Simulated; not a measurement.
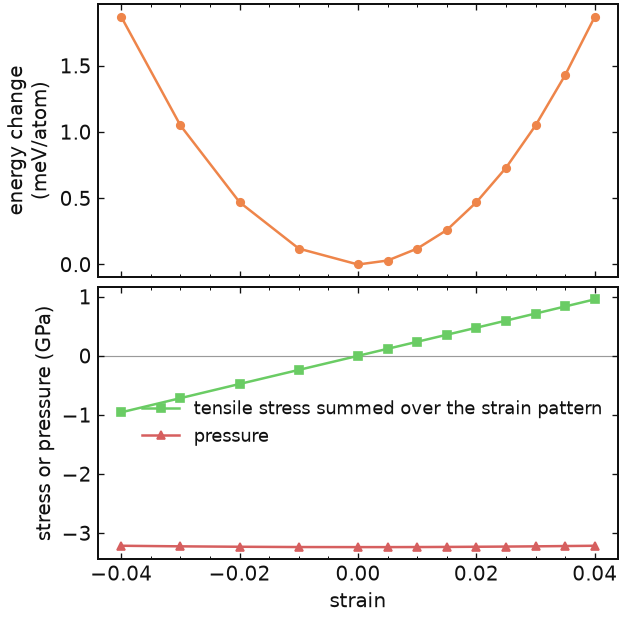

The picture above shows the energy change, tensile stress summed over the strain pattern and pressure against strain for LiCl, space group Fm-3m (No. 225).

Cell as given: a = 3.627 Å, b = 3.627 Å, c = 3.627 Å, α = 60.00°, β = 60.00°, γ = 60.00°; 2 atoms.

Computed with an electronic-structure code: homogeneous strain of a crystal along one Voigt pattern with engineering shear, fractional coordinates fixed, by plane-wave density functional theory with PAW datasets, free energies less that of the undisturbed cell, pressure positive in compression; scalar-relativistic. Level: LDA, no spin polarisation.

- wave cutoff: 420 eV
- k mesh: 8×8×8
- occupations: Gaussian
- smearing width: 0.05 eV
- k shift: (0, 0, 0) (mesh steps)
- start: as given
- strain pattern: (0, 0, 0, 0, 1, 0) (xx yy zz yz xz xy with engineering shear)

The points at strain −0.03, −0.01, 0.02 and 0.04 follow from computed ones by symmetry.

Tabulate the plotted points.

```csv
strain,energy change (meV/atom),tensile stress summed over the strain pattern (GPa),pressure (GPa)
-0.040,1.87,-0.956,-3.214
-0.030,1.05,-0.716,-3.224
-0.020,0.47,-0.476,-3.231
-0.010,0.12,-0.238,-3.236
0.000,0.00,0.000,-3.237
0.005,0.03,0.119,-3.237
0.010,0.12,0.238,-3.236
0.015,0.26,0.357,-3.234
0.020,0.47,0.476,-3.231
0.025,0.73,0.596,-3.228
0.030,1.05,0.716,-3.224
0.035,1.43,0.836,-3.219
0.040,1.87,0.956,-3.214
```

Keep in mind: reference crystal is not relaxed.

Run times: 9 of the runs behind this (LDA single point; inputs of 2 atoms) needed 0.55 to 1.4 s of wall time each (median 1.3 s), on one thread (processor not recorded). The program was a development build.
